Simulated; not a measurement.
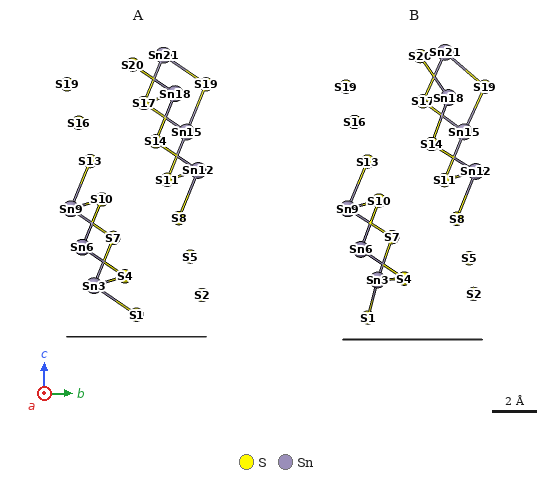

Two geometries of a slab of composition SnS$_{2}$ (cut from the P-3m1 phase), drawn at one scale. One is the start of a relaxation, the other its converged end. A ball-and-stick model of the cell of the calculation, outlined in the plane, without the vacuum (origin shifted), seen along the a axis.

Level of theory: DFT PBEsol, scalar-relativistic, plane waves, PAW. (plane-wave cutoff 420 eV; k-point mesh 5 × 4 × 1; occupations gaussian; smearing width 0.05 eV; no spin polarisation; dipole correction; atoms relaxed in a fixed cell; force threshold 0.02 eV/Å; at most 60 steps)

Q: Which geometry has the lower energy?

A: Structure B is the relaxed one. Case: (1 1 1) slab, atoms relaxed. The slab is the (1 1 1) face of SnS2. Over 18 accepted moves (19 points after the start) the energy falls by 3.429 eV per cell of the calculation. Largest force component: 1.4 eV/Å at the start, 0.0093 eV/Å at the end. The line search rejected the trial step at point 13 of the run, counted from 0. The atom that moves furthest relative to the structure's centre is S1 (2.05 Å within the plane). By element the largest moves are S 2.05 Å, Sn 0.54 Å. The cell stays as it was. Some distances before and after: S1–S2 3.624 → 2.038 Å, S2–Sn3 2.572 → 3.217 Å, Sn3–S4 2.572 → 2.360 Å, Sn18–S20 2.572 → 2.393 Å. New near contacts form: S1–S2 (3.62 → 2.04 Å). Bond angles that change, for instance: S1–Sn3–S5 180.0° → 108.5°, S1–Sn3–S4 90.4° → 134.1°, S16–Sn18–S20 180.0° → 153.6°.

Run time: the PBEsol relaxation behind this (21 atoms in its input) took 60 min of wall time on 2 threads of Intel Xeon at 2.5 GHz (Skylake/Cascade Lake), with a peak memory of 2.2 GiB. Launch command: `dft run input.yaml --threads 2 --pin off --max-ram 5120MiB --backend cpu --events-out ev --progress --plain --runs-dir out`. The host was shared, so the time is rough. The program was a development build.
